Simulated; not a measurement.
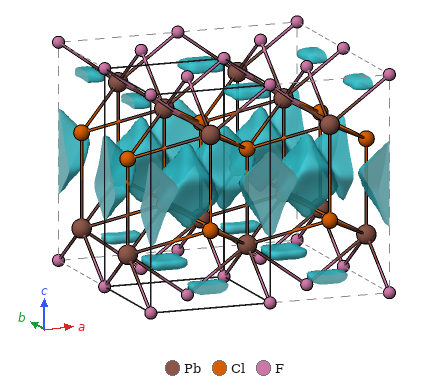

Crystal voids of PbClF in space group P4/nmm: the teal surface encloses the regions where the procrystal electron density, the sum of the densities of spherically averaged neutral Hartree-Fock atoms, is below 0.007 e/bohr³ (2×2×1 cells, view slightly off an axis). No self-consistent density enters. Pale faces close the region where the drawn box cuts it. From Rb on the atoms have core potentials, so only their outer electrons count. The usual level for crystal voids is 0.002 e/bohr³; this crystal has almost no region below it, so a higher level is used, which marks the interstitial space of lowest density.

Origin of the cell: the end point of a relaxation with the program, DFT, PBE-D4, plane waves, PAW.

```cif
data_structure
_symmetry_space_group_name_H-M 'P 1'
_symmetry_Int_Tables_number 1
_cell_length_a 4.1872
_cell_length_b 4.1872
_cell_length_c 7.3194
_cell_angle_alpha 90.000
_cell_angle_beta 90.000
_cell_angle_gamma 90.000
_cell_volume 128.33
loop_
_atom_site_label
_atom_site_type_symbol
_atom_site_fract_x
_atom_site_fract_y
_atom_site_fract_z
_atom_site_occupancy
Pb1 Pb 0.00000 0.50000 0.20661 1
Pb2 Pb 0.50000 0.00000 0.79339 1
Cl1 Cl 0.00000 0.50000 0.64565 1
Cl2 Cl 0.50000 0.00000 0.35435 1
F1 F 0.00000 0.00000 0.00000 1
F2 F 0.50000 0.50000 0.00000 1
```

**What share of the cell is void by this measure?**

The voids take about 6.9 % of the cell (8.9 Å³ of 128.3 Å³) and are bounded by about 38 Å² of surface per cell.

**What shape does the empty space take in three dimensions?**

They are isolated pockets that do not connect across cells.

**How low does the density fall, and where?**

To about 0.0033 e/bohr³ near 0.00, 0.00, 0.50 (fractional), 2.3 Å from the nearest nucleus.

**At what density do the voids first join through the crystal?**

At about 0.0077 e/bohr³, as a two-dimensional network in layers parallel to (001).

Time and hardware: the PBE-D4 relaxation behind this (6 atoms in its input) needed 32 s of wall time on 2 threads of AMD EPYC 7R13 (Zen 3), with a peak memory of 0.58 GiB. The command was `dft run input.yaml --threads 2 --pin off --max-ram 29491MiB --backend cpu --events-out ev --progress --plain --runs-dir out`. The host was shared, so the time is rough. The program was a development build.
